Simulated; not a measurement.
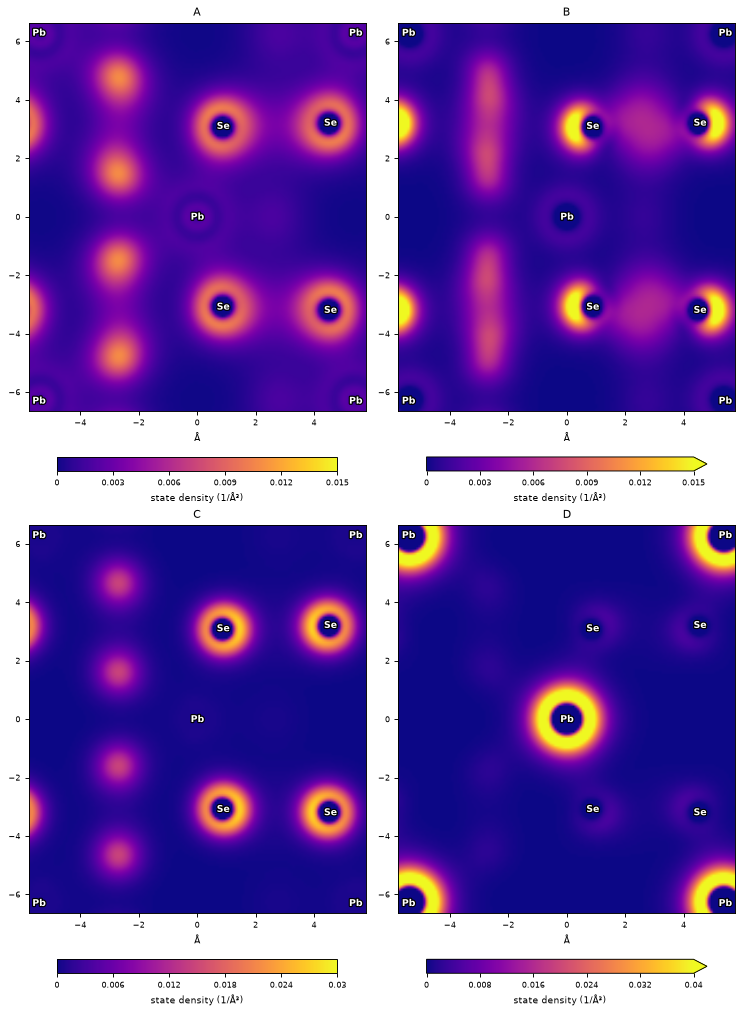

Ga₂PbSe₄: densities of the states in four energy windows, on the (101) plane of the conventional cell.

Space group Cccm; not relaxed (largest force 0.3 eV/Å). Spin-orbit coupling, left out here, splits and shifts the levels of such heavy elements, by tenths of an eV up to several eV. The cell comes from a database of computed structures, not from a measurement.

The calculation used an electronic-structure code, DFT PBE, scalar-relativistic, plane waves, PAW.

In a PAW calculation such maps are meaningful between the atoms, not at the nuclei.

```
Ga Pb Se
1.0
     6.27861    0.00000    0.00000
     0.00000   10.84133    0.00000
     0.00000    0.00000   10.91882
Ga Pb Se
8 4 16
Direct
  0.00145 0.23813 0.00000
  0.50145 0.73813 0.00000
  0.49855 0.26187 0.00000
  0.99855 0.76187 0.00000
  0.49855 0.73813 0.50000
  0.99855 0.23813 0.50000
  0.00145 0.76187 0.50000
  0.50145 0.26187 0.50000
  0.00000 0.50000 0.25000
  0.50000 0.00000 0.25000
  0.00000 0.50000 0.75000
  0.50000 0.00000 0.75000
  0.26778 0.91934 0.00000
  0.76778 0.41934 0.00000
  0.23222 0.58066 0.00000
  0.73222 0.08066 0.00000
  0.23222 0.41934 0.50000
  0.73222 0.91934 0.50000
  0.26778 0.08066 0.50000
  0.76778 0.58066 0.50000
  0.25000 0.75000 0.33045
  0.75000 0.25000 0.33045
  0.25000 0.25000 0.16955
  0.75000 0.75000 0.16955
  0.25000 0.75000 0.66955
  0.75000 0.25000 0.66955
  0.25000 0.25000 0.83045
  0.75000 0.75000 0.83045
```

Question: The windows, about the valence-band maximum, are −13.3 to −11.2 eV, −7.9 to −7.2 eV, −5.8 to −3.9 eV and −3.9 to −1.9 eV. Which panel shows which?

Answer: Panel A: −3.9 to −1.9 eV, the middle third of the upper valence band, mainly Se 4p (65 %), Ga 4p (20 %) and Pb 6p (10 %).
Panel B: −5.8 to −3.9 eV, the lower third of the upper valence band, mainly Se 4p (45 %), Ga 4s (35 %) and Se 4s (10 %).
Panel C: −13.3 to −11.2 eV, a separate group of bands, mainly Se 4s (70 %) and Ga 4p (10 %).
Panel D: −7.9 to −7.2 eV, a separate group of bands, mainly Pb 6s (75 %) and Se 4p (15 %).
The characters are Löwdin shares on a minimal set of atomic orbitals.

Run time: 64 s on 4 threads of Arm Neoverse N1 (shared host), peak memory 1.9 GiB.
